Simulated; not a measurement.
## Single-point calculation of SrN2

SrN2 (3 atoms in the cell), computed with DFT PBE, scalar-relativistic, plane waves, PAW, no spin polarisation.

The structure derives from an entry of the Crystallography Open Database. Figures and captions count atoms from 1; the log counts them from 0 in places.

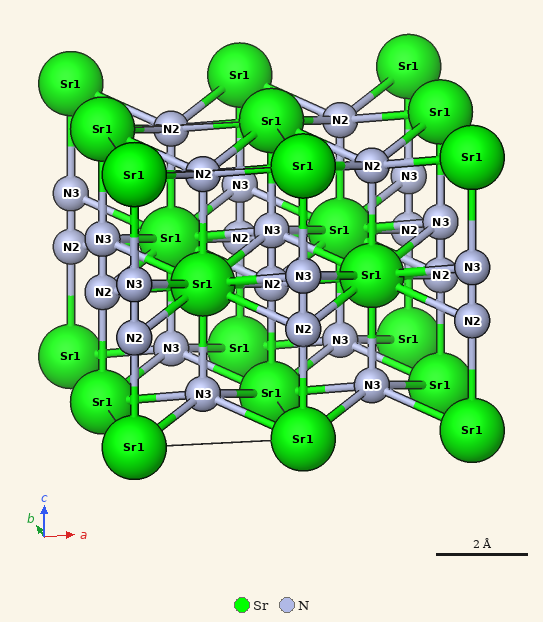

*The structure (ball-and-stick view of the cell 2 times as large as that of the calculation, set on its symmetry axes, repeated 2 × 2 × 1, seen slightly off an axis; atoms are numbered from 1 in the order of the input). An atom can appear more than once, as a periodic image.*

## The input
```yaml
crystal:
  lattice:
    - [-1.9059497771, 1.9059497771, 3.1412996328]
    - [1.9059497771, -1.9059497771, 3.1412996328]
    - [1.9059497771, 1.9059497771, -3.1412996328]
  atoms:
    - { symbol: Sr, position: [0.0, 0.0, 0.0] }
    - { symbol: "N", position: [0.4024, 0.4024, 0.0] }
    - { symbol: "N", position: [0.5976, 0.5976, 0.0] }
basis:
  ecutwfc: 420
  ecutrho_ratio: 4
kpoints:
  mp_grid: { grid: [8, 8, 8] }
hamiltonian:
  xc: pbe
scf:
  occupations: { method: gaussian, width: 0.05 }
output:
  forces: true
  stress: true
  eigenvalues: true
```

Machine: 4 threads of Arm Neoverse V2, 24 GiB of memory available, shared host.

Run as:
```bash
dft run input.yaml --threads 4 --pin off --max-ram 8192MiB --backend cpu --events-out ev --progress --plain --runs-dir out
```

## The program's output
```
Engine: dft, aarch64-unknown-linux-gnu
Pseudopotentials: kind: paw
Pseudopotential: Sr, paw, valence charge 10, recommended cutoff 420 eV (normal), Sr.paw
Pseudopotential: N, paw, valence charge 5, recommended cutoff 420 eV (normal), N.paw
Functional definition: PBE
  parameter kappa = 0.804
  parameter beta = 0.06672455060314922
  exchange = pbe_x(kappa = kappa, mu = beta*pi^2/3)
  correlation = pbe_c(beta = beta)
Crystal: 3 atoms, lattice volume = 45.645 Å³
Basis set: ecut = 420 eV, 895 PW (Γ), exchange–correlation on 60×60×60 points (8 copies of the dense FFT grid, shifted against one another)
Bands: 14, of which v1, the nominal top of the filled ones, is band 10 counted from 1 (9 counted from 0)
Symmetry: 16 space group operations
Space group: I4/mmm (ITA 139), of the structure as read, at distance tolerance 3.6e-5 Å
k-points: 59 of 512
Non-local potential: Sr, projectors of the file, l = 0: 3, l = 1: 2, l = 2: 2
Non-local potential: N, projectors of the file, l = 0: 2, l = 1: 2, l = 2: 1
PAW form: soft (Blöchl's): semilocal exchange-correlation on the pseudo side does not see the compensation charge
PAW one-centre angular grid: Sr, 110 points (default); XC on 64 Gauss nodes
PAW one-centre angular grid: N, 110 points (default); XC on 64 Gauss nodes
Initial density: superposition of atomic densities (neutral atoms: chi_scale 0, normalization atom), corrected by the library's trained network
Initial wavefunctions: pseudopotential atomic-orbital guess
Functional: x = pbe(κ = 0.804, μ = 0.2195149727645171), c = pbe(β = 0.06672455060314922)
SCF iter   1: F=—  HF=-4313.654838 eV  |F-HF|=—  |Δ(HF+E_count)|=         —  Δρ=1.86e-3  dr2=7.35e-4  ethr=1.77e-3  ⟨swp⟩=6.7  Hψ=5830  notcnv=0
preconditioner: auto → none  [insulator: Δε(μ)=0.049 eV  Ē_g=15.413 eV  σ=0.050 eV  W_gap=0.51  n_scr=14 (ndim 8)  ℏωp=23.3 eV  f_vac=0.000  D(μ)=1.25/eV (n_scr^D=10)  ε∞_Penn≈3.3]
SCF iter   2: F=—  HF=-4313.658246 eV  |F-HF|=—  |Δ(HF+E_count)|=   3.41e-3  Δρ=9.31e-4  dr2=2.34e-4  ethr=3.67e-6  ⟨swp⟩=3.1  Hψ=2102  notcnv=0  defer=1
SCF iter   3: F=—  HF=-4313.659020 eV  |F-HF|=—  |Δ(HF+E_count)|=   7.74e-4  Δρ=6.26e-4  dr2=2.29e-4  ethr=1.17e-6  ⟨swp⟩=2.1  Hψ=1352  notcnv=0  defer=1
SCF iter   4: F=—  HF=-4313.658953 eV  |F-HF|=—  |Δ(HF+E_count)|=   6.63e-5  Δρ=1.86e-4  dr2=2.03e-5  ethr=1.15e-6  ⟨swp⟩=2.0  Hψ=1028  notcnv=0  defer=1
SCF iter   5: F=—  HF=-4313.658974 eV  |F-HF|=—  |Δ(HF+E_count)|=   2.04e-5  Δρ=3.48e-5  dr2=7.37e-7  ethr=1.01e-7  ⟨swp⟩=2.1  Hψ=1110  notcnv=0  defer=1
SCF iter   6: F=-4313.658974 eV  HF=-4313.658974 eV  |F-HF|=7.49e-8  |Δ(HF+E_count)|=   5.03e-9  Δρ=1.30e-5  dr2=9.94e-8  ethr=5.00e-10  ⟨swp⟩=5.3  Hψ=4493  notcnv=0
SCF 1 converged in 6 iterations: F = -4313.658974 eV  dr2 = 9.94e-8
  greatest PAW one-centre occupation: 0.986 electrons in one spin orbital (limit 2), on the Sr atom at site 0 (counted from 0), in its partial waves of l = 0
```

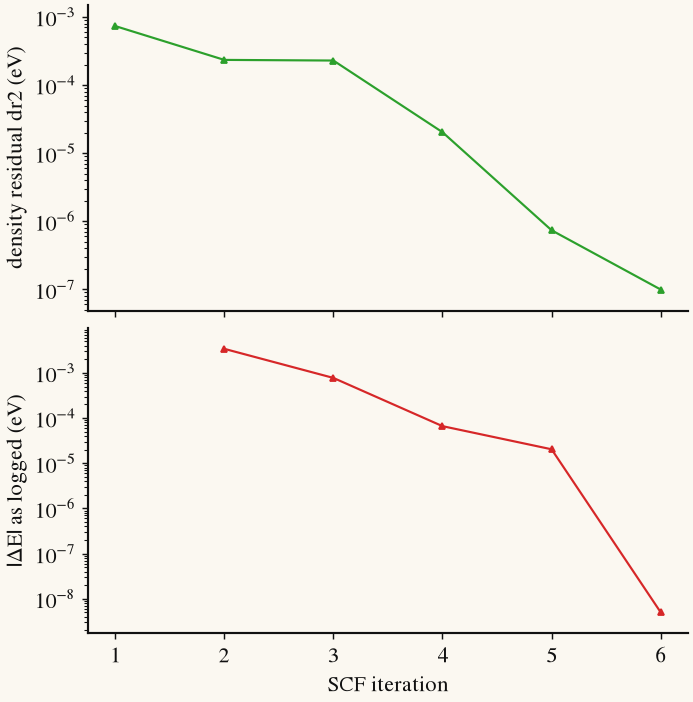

*Convergence of the self-consistent field: density residual dr2 and size of the energy change against the SCF iteration.*

The residual falls at every step.

```
SCF converged after 6 iterations
Free energy (F): -4313.658974 eV
Harris-Foulkes:  -4313.658974 eV  (|F-HF|=7.49e-8)
Internal energy: -4313.657434 eV  (E = F + TS)
E sigma→0 (E₀):  -4313.658204 eV
Entropy (-TS):   -0.001539 eV (-0.513 meV/atom)
Fermi energy:    9.762340 eV
--- Per-component energies (eV) ---
  E_band       = -89.242058
  E_kinetic    = 506.884246
  E_local      = -1038.306078  (includes V_loc(G=0)·N_el)
  E_nonlocal   = 294.507559
  E_hartree    = 270.242685
  E_xc         = -293.256944
  E_vxc        = -314.387126  (∫ρ·V_xc dr)
  E_paw        = -2948.817173  (= ΣΔE_a)
  E_vpaw       = -78.420478  (= ΣTr[D̂ρ^β])
  E_aug_tail   = 0.000196  (compensation charges beyond the density's cutoff)
  E_ewald      = -1104.911926
  E_smearing   = -0.001539  (= −TS)
  E_closure    = -0.000000  (closes the sum)
  Σ components = -4313.658974   (vs F -4313.658974, Δ=0.00e0)
--- Forces (eV/Å), atoms counted from 1 ---
  atom   1  Sr    -0.00000000     0.00000000     0.00000000
  atom   2  N      0.00000000    -0.00000000    -1.54670431
  atom   3  N     -0.00000000     0.00000000     1.54670431
  max |Σ_I F_I| component: 2.22e-16 eV/Å
--- Stress (GPa, compression-positive) ---
        1.534474       0.000000       0.000000
        0.000000       1.534474      -0.000000
       -0.000000      -0.000000       5.851504
  P = ⅓ Tr σ = 2.9735 GPa (29.735 kbar)
--- Band table (eV; the first three rows and the last of 59) ---
  k-point 0: bands = ["-25.6758", "-12.5139", "-7.6691", "-7.6691", "-7.4984", "-0.3251", "2.0632", "3.2724", "3.2724", "8.7853", "8.7853", "11.8200", "12.0956", "14.4232"]
  k-point 1: bands = ["-25.6637", "-12.5608", "-7.7156", "-7.6024", "-7.5276", "-0.3649", "2.0581", "2.9959", "3.2393", "8.4780", "9.2345", "12.4069", "12.6825", "15.0218"]
  k-point 2: bands = ["-25.6354", "-12.6031", "-7.8269", "-7.6459", "-7.6016", "-0.4164", "2.0743", "2.8652", "3.1989", "7.8470", "10.2107", "13.6444", "13.9560", "15.3763"]
  k-point 58: bands = ["-25.6313", "-12.4674", "-8.1569", "-7.7945", "-7.7945", "-0.5643", "3.0639", "3.0639", "3.6278", "10.2659", "11.0628", "11.0628", "13.5380", "15.2391"]
```

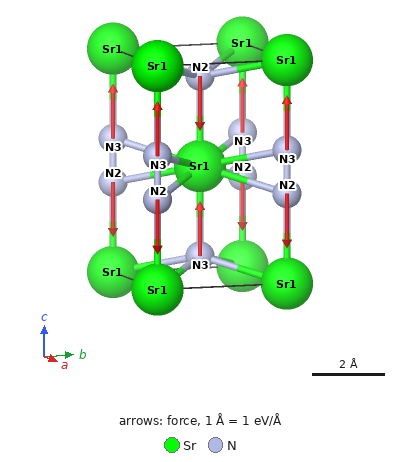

*Forces on the atoms as red arrows (ball-and-stick view of the cell 2 times as large as that of the calculation, set on its symmetry axes, seen slightly off an axis; atoms are numbered from 1 in the order of the input).*

The largest act on N2, N3 (1.55 eV/Å). The geometry is not a stationary point of this energy.

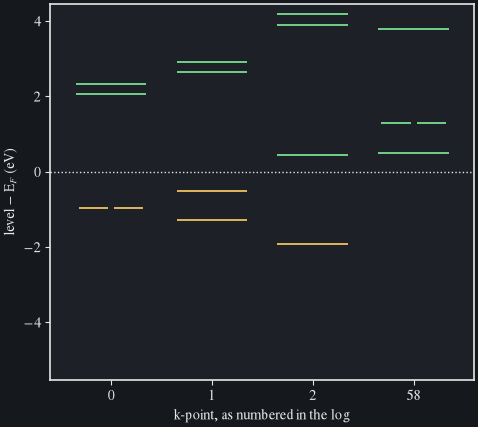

*Kohn–Sham levels near the Fermi level (dotted) at the few k-points that the log prints; levels within 0.02 eV of each other stand side by side.*

The system is metallic on the full mesh.

## Summary

```json
{"quantity": "outcome", "value": "converged"}
{"quantity": "space group (tolerance 0.01 Å)", "value": "I4/mmm (139)"}
{"quantity": "electrons treated", "value": "20"}
{"quantity": "free energy", "value": "−4313.6590 eV"}
{"quantity": "Fermi energy", "value": "9.762 eV"}
{"quantity": "gap on the k-point mesh", "value": "none (metallic)"}
{"quantity": "pressure", "value": "2.97 GPa"}
{"quantity": "largest force (length of the vector)", "value": "1.547 eV/Å"}
{"quantity": "wall time", "value": "0.68 s (CPU time 2.2 s)"}
{"quantity": "peak memory", "value": "0.33 GiB"}
```
